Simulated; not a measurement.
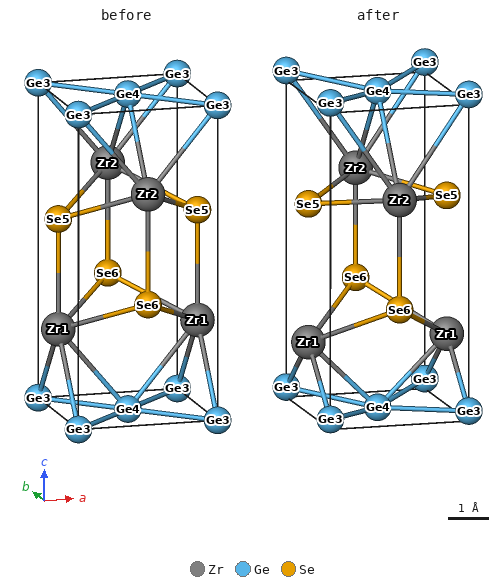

Left: crystalline ZrGeSe (set up in P4/nmm) in its unrelaxed database cell. Right: the same structure after one change, at the same scale. Style: ball-and-stick. Shown: the cell of the calculation, slightly off an axis.

All numbers below come from DFT PBE, scalar-relativistic, plane waves, PAW. (plane-wave cutoff 420 eV; occupations gaussian; smearing width 0.1 eV; no spin polarisation) The k-mesh is chosen for each cell (10×10×6, 8×8×4).

> What was changed?

The cell is strained by +3.4 % along [1 −2 0], +0.5 % along c, −2.0 % along [2 1 0] (volume +1.9 %) and atoms are displaced by up to 0.36 Å (root mean square over those that move 0.25 Å) relative to the cell: Ge3 0.26 Å along +c, Se5 0.36 Å along +c, Zr1 0.36 Å along −c. No relaxation follows.

> And its effect?

Near-neighbour distances before and after: Se–Zr 2.884 → 2.867 to 3.618 Å, Ge–Zr 2.878 → 2.477 to 3.220 Å, Se–Zr 2.773 → 2.609 to 2.921 Å, Ge–Ge 2.609 → 2.585 to 2.689 Å. The space group (tolerance 0.01 Å) goes from P4/nmm (No. 129) to P2 (No. 3). The energy rises by 373 meV per atom. (The two runs use different k-meshes.) The pressure goes from 4.3 to 11.4 GPa. The principal stresses (compression positive) are 14.3 GPa along c, 13.8 GPa roughly along [1 1 0], 6.2 GPa along [1 −1 0]. The largest force is 6 eV/Å, on Zr1, along +c. The forces mostly point back along the displacements (cosine −0.85).

Run times: of two timed runs behind this (PBE single point; inputs of 6 atoms), the shorter needed 40 s of wall time and the longer 88 s, on one thread of AMD EPYC 7R43 (Zen 3) or Arm Neoverse V1. Launch command: `dft run input.yaml --threads 1 --pin off --max-ram 2560MiB --backend cpu --events-out ev --progress --plain --runs-dir out`. The hosts were shared, and the program was a development build.
